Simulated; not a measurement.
# Calculations on B15P17

**1. Relaxation**

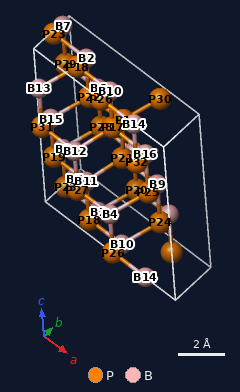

This is the input geometry for a relaxation of a defect cell of composition B$_{15}$P$_{17}$. A ball-and-stick model of the cell of the calculation (origin shifted), seen slightly off an axis.

Case: P on a B site (a), charge +0, atoms relaxed at the host's cell.

Computed with DFT PBE, scalar-relativistic, plane waves, PAW.

Input
```yaml
crystal:
  lattice:
    - [-4.5481928018, -4.5481928018, -4.5481928018]
    - [-4.5481928018, 4.5481928018, 4.5481928018]
    - [4.5481928018, 4.5481928018, -4.5481928018]
  atoms:
    - { symbol: P, position: [0.5118495679, 0.2542394209, 0.2649356047] }
    - { symbol: B, position: [0.25, 0.25, 0.5] }
    - { symbol: B, position: [0.0, 0.25, 0.75] }
    - { symbol: B, position: [0.5, 0.75, 0.75] }
    - { symbol: B, position: [0.5, 0.5, 0.0] }
    - { symbol: B, position: [0.25, 0.5, 0.25] }
    - { symbol: B, position: [0.0, 0.5, 0.5] }
    - { symbol: B, position: [0.75, 0.5, 0.75] }
    - { symbol: B, position: [0.75, 0.25, 1.0] }
    - { symbol: B, position: [0.5, 0.0, 0.5] }
    - { symbol: B, position: [0.25, 0.0, 0.75] }
    - { symbol: B, position: [0.25, 0.75, 0.0] }
    - { symbol: B, position: [1.0, 0.75, 0.25] }
    - { symbol: B, position: [0.75, 0.75, 0.5] }
    - { symbol: B, position: [0.0, 0.0, 0.0] }
    - { symbol: B, position: [0.75, 0.0, 0.25] }
    - { symbol: P, position: [0.4987035819, -0.0023372338, 0.2632879811] }
    - { symbol: P, position: [0.25, 0.0, 0.5] }
    - { symbol: P, position: [0.0, 0.0, 0.75] }
    - { symbol: P, position: [0.5, 0.5, 0.75] }
    - { symbol: P, position: [0.4829946722, 0.2428349703, 0.0007099199] }
    - { symbol: P, position: [0.2475633568, 0.2515028894, 0.2456093501] }
    - { symbol: P, position: [0.0, 0.25, 0.5] }
    - { symbol: P, position: [0.75, 0.25, 0.75] }
    - { symbol: P, position: [0.75, 0.0, 0.0] }
    - { symbol: P, position: [0.5, 0.75, 0.5] }
    - { symbol: P, position: [0.25, 0.75, 0.75] }
    - { symbol: P, position: [0.25, 0.5, 0.0] }
    - { symbol: P, position: [0.0, 0.5, 0.25] }
    - { symbol: P, position: [0.7482283093, 0.5023249624, 0.5008017456] }
    - { symbol: P, position: [0.0, 0.75, 0.0] }
    - { symbol: P, position: [0.75, 0.75, 0.25] }
  host:
    lattice:
      - [0.0, 2.2740964009, 2.2740964009]
      - [2.2740964009, 0.0, 2.2740964009]
      - [2.2740964009, 2.2740964009, 0.0]
    atoms:
      - { symbol: B, position: [0.0, 0.0, 0.0] }
      - { symbol: P, position: [0.25, 0.25, 0.25] }
basis:
  ecutwfc: 420
  xc_grid: 2
kpoints:
  mp_grid: { grid: [2, 2, 2], shift: [0.5, 0.5, 0.5] }
hamiltonian:
  xc: pbe
scf:
  occupations: { method: gaussian, width: 0.01 }
output:
  forces: true
  stress: false
  eigenvalues: true
  charged_corrections:
    defect_position: [0.5, 0.25, 0.25]
    epsilon: [[9.2563, 0.0, 0.0], [0.0, 9.2563, 0.0], [0.0, 0.0, 9.2563]]
  write_density: true
  write_potential: true
  elf: true
  volumetric_format: npy
relax:
  adjacent_minimum: "off"
  f_tol: 0.025
  max_steps: 45
```

Launched with:
```bash
dft run input.yaml --threads 4 --pin off --max-ram 10240MiB --backend cpu --events-out ev --progress --plain --runs-dir out
```

Q: Where does the relaxation end?

A: The largest move is that of P21, 0.31 Å along [2 1 −3]. Largest moves by element: P 0.31 Å, B 0.04 Å. The lattice vectors keep their values. Among the contacts that change: P1–P30 1.894 → 2.198 Å, P1–P17 1.985 → 2.198 Å, P1–P22 2.028 → 2.198 Å, B9–P21 2.087 → 1.939 Å. Among the angles between lasting bonds that change: P1–P21–B11 116.5° → 103.4°, B5–P21–B9 104.2° → 114.8°, P18–B11–P21 112.3° → 103.0°. Over 4 geometry steps the energy falls by 2.450 eV per cell of the calculation. Largest force component: 4.3 eV/Å at the start, 0.0021 eV/Å at the end. Cost: 30 s on 4 threads of Intel(R) Xeon(R) Platinum 8375C CPU @ 2.90GHz (Ice Lake), with other jobs on the host, peak memory 1 GiB.

After the run, drawn alike:

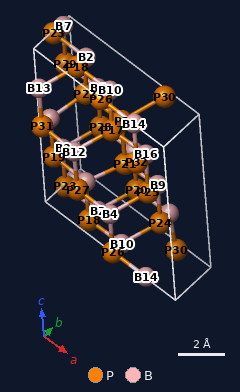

Limits of the set-up: the periodic images lie only 7.9 Å apart, so the values are limited by the cell's size.

**2. Relaxation**

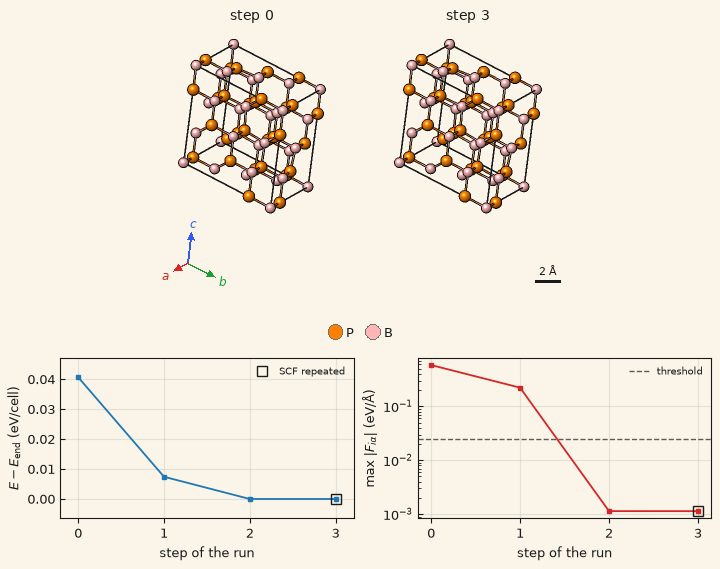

First and last geometry of a relaxation of a defect cell of composition B15P17 (cell charge +2), with the history of the run. Style: ball-and-stick. Shown: the cell of the calculation, slightly off an axis.

Case: P on a B site (a), charge +2, atoms relaxed at the host's cell.

These are results of DFT PBE, scalar-relativistic, plane waves, PAW, not measurements. (plane-wave cutoff 420 eV; k-point mesh 2 × 2 × 2; occupations gaussian; smearing width 0.01 eV; mesh shifted by (0.5, 0.5, 0.5); no spin polarisation; atoms relaxed in a fixed cell; force threshold 0.025 eV/Å; at most 45 steps)

**What do the curves and the structures tell?**

It converged. The atom that moves furthest is a P atom (0.037 Å along [0 1 −3]). By element the largest moves are P 0.037 Å, B 0.005 Å. The lattice vectors keep their values. Among the contacts that change: B–P 1.911 → 1.948 Å, B–P 1.980 → 1.948 Å, P–P 2.189 → 2.165 Å, P–P 2.149 → 2.165 Å. Among the angles between lasting bonds that change: P–P–P 107.0° → 109.5°. Over 2 accepted moves (3 points after the start) the energy falls by 40.7 meV per cell of the calculation. The largest force component goes from 0.58 to 0.0011 eV/Å. 1 step only repeated the SCF at the same geometry. The run took 19 s on 4 threads of Intel(R) Xeon(R) Platinum 8375C CPU @ 2.90GHz (Ice Lake), with other jobs on the host, peak memory 1 GiB.

```csv
step,"E − E(0), meV/atom","largest force component, eV/Å",note
0,0.00,0.5832,
1,-1.04,0.2221,
2,-1.27,0.0011,
3,-1.27,0.0011,"same geometry, SCF repeated"
```

Limits of the set-up: the periodic images lie only 7.9 Å apart, so the values are limited by the cell's size; the cell is charged, on a uniform background, and energies carry no finite-size correction.

**3. Defect**

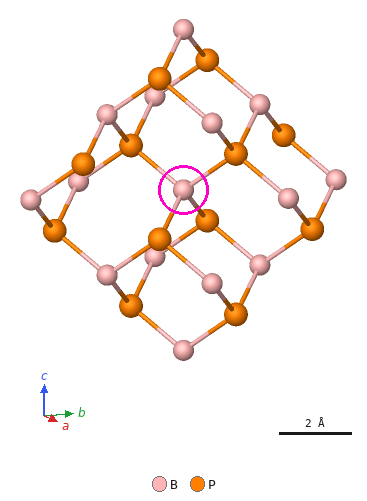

Perfect BP. The picture is a ball-and-stick view of the atoms within 4.6 Å of one point, in a slice 5.0 Å thick across the line of sight, seen slightly off an axis.

All numbers below come from an electronic-structure code, DFT PBE, scalar-relativistic, plane waves, PAW. Settings: plane-wave cutoff 420 eV; k-point mesh 2 × 2 × 2; occupations gaussian; smearing width 0.01 eV; mesh shifted by (0.5, 0.5, 0.5); no spin polarisation. The cell is small and the k-mesh coarse, so the numbers are rough. A uniform background neutralises the charged cell. The axes drawn are those of the host's conventional cell.

A boron atom is replaced by phosphorus at the ringed place, in charge state +2. The supercell has 32 sites, and the atoms are relaxed at the host's cell.

How do the neighbours respond?

Answer. In the host the B atom has 4 P at 1.97 Å; the P atom ends with 4 P at 2.17 Å. Of the host's atoms, a phosphorus atom moves furthest from its site, by 0.20 Å.

The relaxed defect, seen from the same direction:

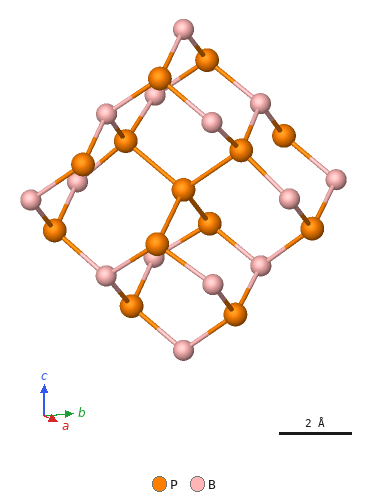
